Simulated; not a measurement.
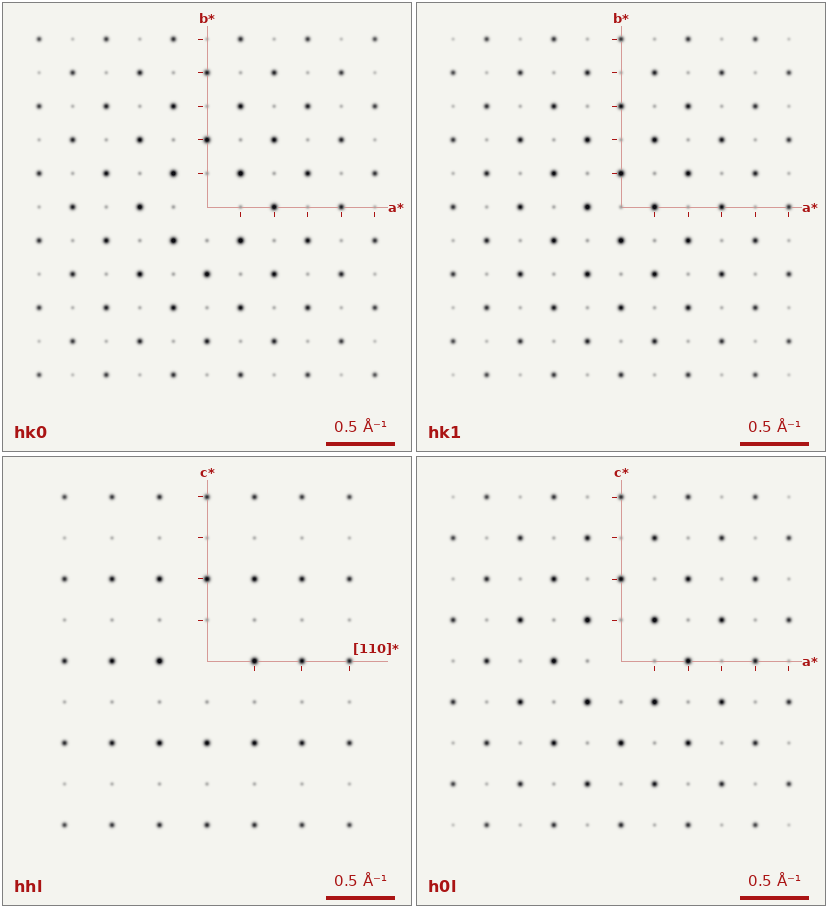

Four undistorted layers of reciprocal space, calculated for a single crystal (X-rays, kinematic |F|², B = 0.5 Å²). Tick marks count the reciprocal lattice steps of the conventional cell along each axis.

The compound is PrSb. Structure: the end point of a relaxation with DFT PBEsol, scalar-relativistic, plane waves, PAW.

Q: What cell do the layers give?

A: a* = 0.248, b* = 0.248, c* = 0.303 Å⁻¹; the cell is tetragonal with a = 4.03 Å, c = 3.30 Å.

Q: Which reflection conditions do the layers show?

A: Reflections are present only under these conditions. hkl: no condition; hk0: no condition; h0l: no condition; hhl: no condition; h00: no condition; 00l: no condition. The lattice is primitive (P).

Q: Which space groups fit?

A: The intensities have Laue symmetry 4/mmm (the hk0 layer shows 4mm, hk1 shows 4mm). With these conditions the candidates are P422 (No. 89), P4mm (No. 99), P-42m (No. 111), P-4m2 (No. 115), P4/mmm (No. 123). Diffraction geometry alone does not choose among them; the structure has P4/mmm.

Cost: the PBEsol cell relaxation behind this (2 atoms in its input) took 27 s (wall time) on 4 threads of Arm Neoverse N1, with a peak memory of 0.53 GiB. Command: `dft run input.yaml --threads 4 --pin off --max-ram 4096MiB --backend cpu --events-out ev --progress --plain --runs-dir out`. The host was shared, and the program was a development build.
